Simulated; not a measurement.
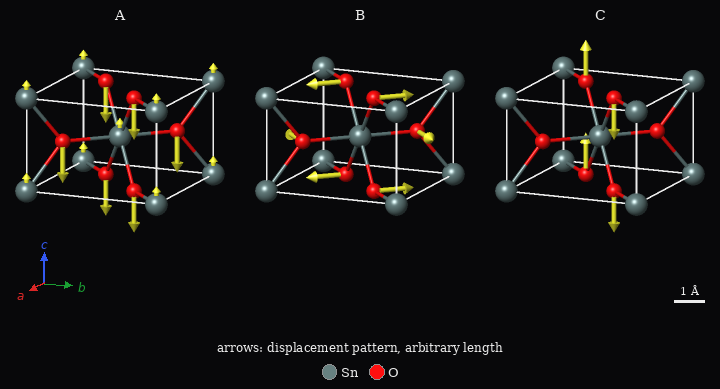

Modes of crystalline SnO2, space group P4₂/mnm (No. 136), at the zone centre (one member of each degenerate set). The yellow arrows give the relative displacements of the atoms. The picture is a ball-and-stick view of the cell of the calculation, seen slightly off an axis.

Theory: DFT PBEsol, scalar-relativistic, plane waves, PAW.

Frequencies are those without the non-analytic (LO–TO) term.

Q: Which are infrared-active and which Raman-active?

A: A is A₂u, infrared-active by symmetry (448 cm⁻¹). B is A₂g, silent by symmetry (neither infrared- nor Raman-active) (342 cm⁻¹). C is E_g, Raman-active by symmetry (454 cm⁻¹). The crystal has a centre of inversion, so no mode is both.

The PBEsol phonon run behind this took 12 min of wall time on 2 threads of Arm Neoverse V1, with a peak memory of 1.8 GiB. The host was shared, and the program was a development build.
